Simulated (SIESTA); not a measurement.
# Energy of SnP along an even scaling of the cell

System: SnP (I4mm, 2 atoms in the cell).
Method: Kohn-Sham DFT of a periodic cell, PBE, PseudoDojo 0.4 standard NC, numerical atomic orbitals, no spin polarisation (SIESTA 5.4.2).

The 7 runs differ only in the geometry, by an even scaling of the cell at fixed fractional positions. The structure derives from a Materials Project entry.

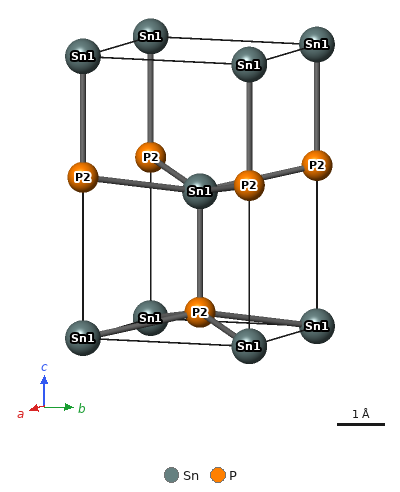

Figure 1. The structure of run 4 (ball-and-stick view of the cell 2 times as large as that of the calculation, set on its symmetry axes, seen slightly off an axis; atoms are numbered from 1 in the order of the input).

**Input of run 4**
```
SystemName                      SnP
SystemLabel                     SnP
NumberOfSpecies                 2
NumberOfAtoms                   2
%block ChemicalSpeciesLabel
  1  50 Sn
  2  15 P
%endblock ChemicalSpeciesLabel

LatticeConstant                 1.0 Ang
%block LatticeVectors
    -1.9203422812     1.9203422812     3.0350411077
     1.9203422812    -1.9203422812     3.0350411077
     1.9203422812     1.9203422812    -3.0350411077
%endblock LatticeVectors
AtomicCoordinatesFormat         Ang
%block AtomicCoordinatesAndAtomicSpecies
     0.0000000000     0.0000000000     0.0036960731  1
     0.0000000000     0.0000000000     3.4683970242  2
%endblock AtomicCoordinatesAndAtomicSpecies

%block kgrid.MonkhorstPack
   10   0   0  0.0
    0  10   0  0.0
    0   0  10  0.0
%endblock kgrid.MonkhorstPack
XC.Functional                   GGA
XC.Authors                      PBE
PAO.BasisSize                   DZP
PAO.EnergyShift                 0.002 Ry
Mesh.Cutoff                     500 Ry
OccupationFunction              FD
ElectronicTemperature           0.05 eV
MaxSCFIterations                120
SCF.MustConverge                false
SCF.Mixer.Method                Pulay
SCF.Mixer.Weight                0.25
SCF.Mixer.History               8
SCF.DM.Tolerance                5.0e-05
SCF.H.Tolerance                 1.0e-03 eV
WriteForces                     true
Charge.Mulliken                 end
```

Command:
```bash
siesta < SnP.fdf > SnP.out 2>&1
```

Run 2 differs from it as follows:
```diff
-    -1.9203422812     1.9203422812     3.0350411077
-     1.9203422812    -1.9203422812     3.0350411077
-     1.9203422812     1.9203422812    -3.0350411077
+    -1.8943885283     1.8943885283     2.9940220104
+     1.8943885283    -1.8943885283     2.9940220104
+     1.8943885283     1.8943885283    -2.9940220104
-     0.0000000000     0.0000000000     0.0036960731  1
-     0.0000000000     0.0000000000     3.4683970242  2
+     0.0000000000     0.0000000000     0.0036461200  1
+     0.0000000000     0.0000000000     3.4215210479  2
```

**Results, with one run withheld**

```tsv
run	volume per atom (Å³)	free energy per atom, from the lowest run given (meV)	pressure (GPa)
1	21.042	55.98	8.76
2	21.489	?	?
3	21.937	19.25	4.71
4	22.385	8.53	3.03
5	22.832	2.25	1.50
6	23.280	0.00	0.14
7	23.728	1.41	−1.11
```

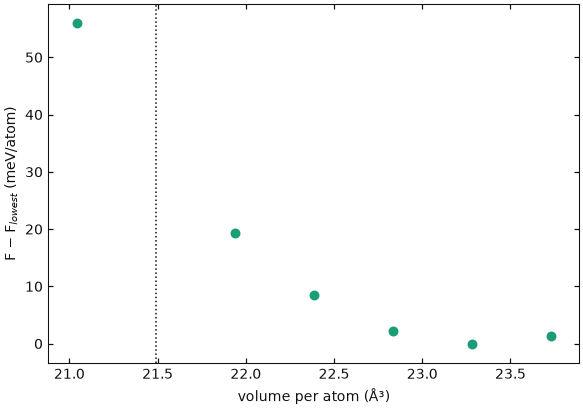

Figure 2. Free energy per atom of the runs given; the dotted line marks run 2.

Estimate the energy of run 2 from the others.

A cubic polynomial in V^(−2/3) (the Birch–Murnaghan form), fitted to the 6 runs given, misses them by at most 0.01 meV per atom. With x = V^(−2/3) − 0.12545 Å⁻², it reads F = 6.4079 + 4353.1 x + 7.3883e+05 x² + 4.2892e+05 x³ (meV per atom). At run 2 it gives 34.92 meV per atom, and the run itself gives 35.05. The slope of the fit gives a pressure −dF/dV of 6.54 GPa there, and the run prints 6.64 GPa. The two needn't agree exactly: the fit is approximate, and the printed stress carries an error of its own. The fit has its minimum at 23.325 Å³ per atom, where V d²F/dV² gives 67.3 GPa. Cell shape and fractional positions are held, so this is the stiffness under even scaling; the relaxed bulk modulus wasn't computed.

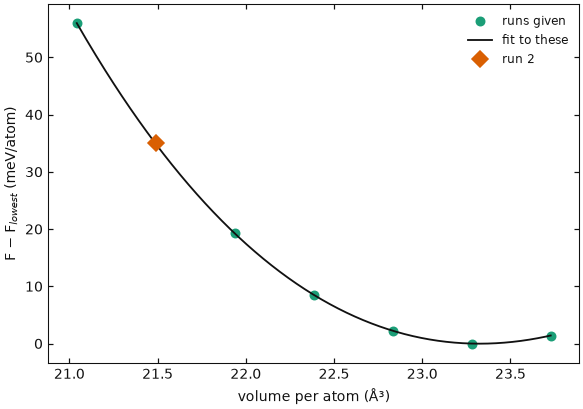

Figure 3. The fit and the withheld run.

**Some lines of the output (run 2)**
```
[...]
outcell: Cell volume (Ang**3)        :     42.9787
stepf: Fermi-Dirac step function
siesta: Etot    =     -2332.088699
siesta: FreeEng =     -2332.091658
        iscf     Eharris(eV)        E_KS(eV)     FreeEng(eV)     dDmax    Ef(eV) dHmax(eV)
siesta: E_KS(eV) =            -2332.4067
siesta: E_KS - E_eggbox =     -2332.4067
siesta: Etot    =     -2332.406690
siesta: FreeEng =     -2332.409996
siesta:         Fermi =      -4.593224
siesta: Cell volume =         42.978682 Ang**3
    Orbital volume contribution        =           2.577113 eV
```

Notes: With a small basis of atomic orbitals these values can differ much from converged plane-wave results.

Cost: 7 timed runs behind this (PBE single point; inputs of 2 atoms) took 88 to 98 s of wall time each (median 92 s), on one thread of Arm Neoverse N1. Launch command of the longest: `siesta SnP.fdf > SnP.out 2>&1`. The hosts were shared with other jobs.
